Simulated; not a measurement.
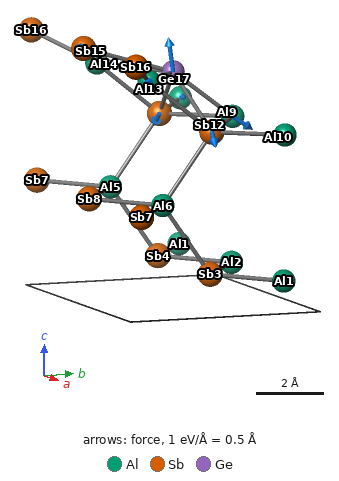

Starting geometry of a slab of composition Al8GeSb8 (cut from the F-43m phase) with the computed forces as blue arrows. Style: ball-and-stick. Shown: the cell of the calculation, outlined in the plane, without the vacuum (origin shifted), slightly off an axis.

Case: Ge put at a hollow Al-Sb-Al site. The slab is the (1 1 0) face of AlSb with Ge on it. 8 atoms are held fixed.

The calculation used DFT PBEsol, scalar-relativistic, plane waves, PAW. (plane-wave cutoff 420 eV; k-point mesh 3 × 5 × 1; occupations gaussian; smearing width 0.05 eV; collinear spin; dipole correction; atoms relaxed in a fixed cell; force threshold 0.03 eV/Å; at most 70 steps)

Q: What follows when this structure is relaxed?

A: It isn't relaxed: the largest force vector, on the Ge atom, is 2.16 eV/Å. The final displacements follow the starting forces only in part (cosine between the two patterns 0.58). After 11 geometry steps the energy has fallen by 1.139 eV per cell of the calculation. The largest force component left free by the constraints goes from 2.1 to 0.0079 eV/Å. The atom that moves furthest is the Ge atom (1.47 Å at 15° to the normal (+c side)). Largest moves by element: Ge 1.47 Å, Al 0.43 Å, Sb 0.26 Å. The cell stays as it was. Among the contacts that change: Al–Ge 2.421 → 3.737 Å, Ge–Sb 2.718 → 3.781 Å, Ge–Sb 3.028 → 2.838 Å, Al–Ge 2.719 → 2.578 Å. Near contacts open: Al–Ge (2.42 → 3.74 Å). Among the angles between lasting bonds that change: Sb–Al–Ge 61.2° → 91.9°, Al–Sb–Ge 103.2° → 132.3°, Sb–Al–Ge 162.9° → 145.6°. The program noted that the starting moments weren't kept.

Limits of the set-up: the periodic images lie only 6.2 Å apart, so the values are limited by the cell's size.

Cost: the PBEsol relaxation behind this (17 atoms in its input) took 18 min of wall time on 4 threads of Arm Neoverse V2, with a peak memory of 3.5 GiB. Launch command: `dft run input.yaml --threads 4 --pin off --max-ram 10240MiB --backend cpu --events-out ev --progress --plain --runs-dir out`. The host was shared with other jobs. The program was a development build.
